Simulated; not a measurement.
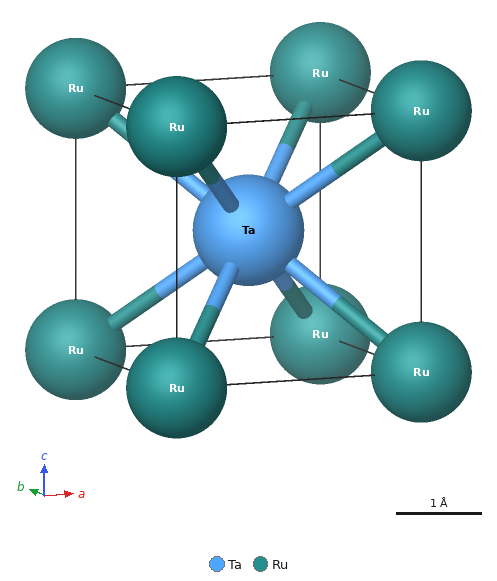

Lattice vibrations of crystalline TaRu, space group Pm-3m (No. 221), at the zone centre. The picture is a ball-and-stick view of the cell of the calculation, seen slightly off an axis.

All numbers below come from DFT PBEsol, scalar-relativistic, plane waves, PAW.

Input file:
```yaml
crystal:
  lattice:
    - [3.1420329242, 0.0, 0.0]
    - [0.0, 3.1420329242, 0.0]
    - [0.0, 0.0, 3.1420329242]
  atoms:
    - { symbol: Ta, position: [0.5, 0.5, 0.5] }
    - { symbol: Ru, position: [0.0, 0.0, 0.0] }
basis:
  ecutwfc: 420
kpoints:
  mp_grid: { grid: [14, 14, 14] }
hamiltonian:
  xc: pbesol
scf:
  occupations: { method: fermi_dirac, width: 0.15 }
output:
  eigenvalues: true
phonons:
  method: dfpt
  eigenvectors: true
```

Launched with:
```bash
dft run input.yaml --threads 1 --pin off --max-ram 3072MiB --backend cpu --events-out ev --progress --plain --runs-dir out
```

The frequencies depend somewhat on the k-mesh and the smearing.

Which optical modes does it have, at what frequencies, and is it stable there?

The calculation's cell holds 2 atoms, so there are 3 optical modes, in 1 level. The optical modes span T₁u. No level is unstable.

```csv
level,symmetry,frequency (cm⁻¹),activity
1,T₁u,146,infrared-active
```

In this calculation the crystal has no gap, so free carriers would screen its infrared response.

The displacement patterns (one member of each degenerate set):

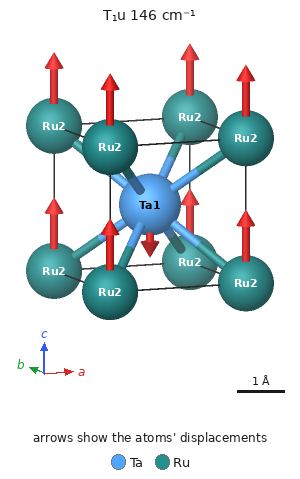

A run of the PBEsol phonon calculation behind this took 51 s on one thread of Intel Xeon Platinum 8175M (Skylake/Cascade Lake), with a peak memory of 0.84 GiB. The host was shared, so the time is rough. The program was a development build.
